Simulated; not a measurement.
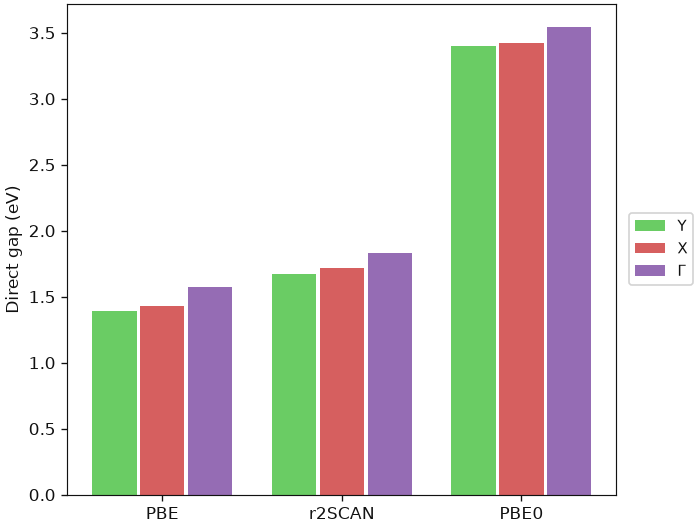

Direct gap at each named k point, by several methods on one cell of VAg$_{3}$O$_{4}$, space group C2/c (No. 15), 16 atoms in the primitive cell, relaxed with r2SCAN; a = 5.62 Å, b = 5.62 Å, c = 10.21 Å, α = 112.87°, β = 112.87°, γ = 52.60°. All runs are without spin-orbit coupling and carry no moments. In reduced coordinates of the cell that was run, Y is (−0.5, −0.5, 0) and X is (−0.325, 0.325, 0). The cell is at 4 GPa in PBE. The smallest gap is indirect or lies off these points.

| method | program | Y (eV) | X (eV) | Γ (eV) |
| --- | --- | --- | --- | --- |
| PBE | unnamed code | 1.39 | 1.43 | 1.57 |
| r2SCAN | unnamed code | 1.67 | 1.72 | 1.83 |
| PBE0 | unnamed code | 3.40 | 3.42 | 3.54 |

Q: What does HSE06 give? It was run as: HSE06, built-in PAW set, 4×4×2 k mesh, 420 eV cutoff, fixed occupations.

A: HSE06 screens off the long-range part of PBE0's exact exchange, so it lies between PBE and PBE0, here 0.73 eV under PBE0 at Y. HSE06 gives 2.67 eV at Y, 2.69 eV at X and 2.80 eV at Γ, which is +1.28 eV from PBE at Y.

Q: Does HSE06 open these direct gaps by one amount over PBE?

A: The shifts are +1.28 eV at Y, +1.26 eV at X and +1.23 eV at Γ, and at points that aren't plotted +1.33 eV (Z), +1.31 eV (N), +1.27 eV (M), +1.37 eV (L) and +1.33 eV (I): over the named points that both runs hold, a spread of 0.14 eV on a mean of 1.30 eV, so one shift describes them well.

Q: How do the methods rank at Y?

A: From low to high: PBE 1.39, r2SCAN 1.67, HSE06 2.67, PBE0 3.40 eV.

Settings. PBE: built-in PAW set, 6×6×4 k mesh, 420 eV cutoff, Fermi-Dirac smearing of 0.02 eV. r2SCAN: built-in PAW set, 6×6×4 k mesh, 500 eV cutoff, fixed occupations. PBE0: built-in PAW set, 4×4×2 k mesh, 420 eV cutoff, fixed occupations.

The cell comes from a database of computed structures, and whether it is the stable form of this composition wasn't checked. r2SCAN, HSE06 and PBE0: the PAW data sets were made with another functional. LDA, GGA and most meta-GGA functionals understate gaps. HSE06 and PBE0: the k mesh is thin for exact exchange. Over all k points computed the smallest gap is 0.89 eV in PBE, 1.16 eV in r2SCAN, 2.05 eV in HSE06 and 2.78 eV in PBE0. In reduced coordinates of the cell that was run, Z is (0, 0, 0.5), N is (−0.5, 0, 0), M is (−0.5, 0, 0.5), L is (−0.5, −0.5, 0.5) and I is (−0.707, −0.293, 0.5).

Wall time of the runs with 16 atoms in the input: PBE band structure, 15 s; r2SCAN single point, 27 s; PBE0 single point, 3.3 min; HSE06 single point, 3.7 min. They ran on one NVIDIA H100 GPU, with 2 threads of AMD EPYC 7R13 (Zen 3). Each time covers all that its run computed. The hosts were shared with other jobs. The program was a development build.
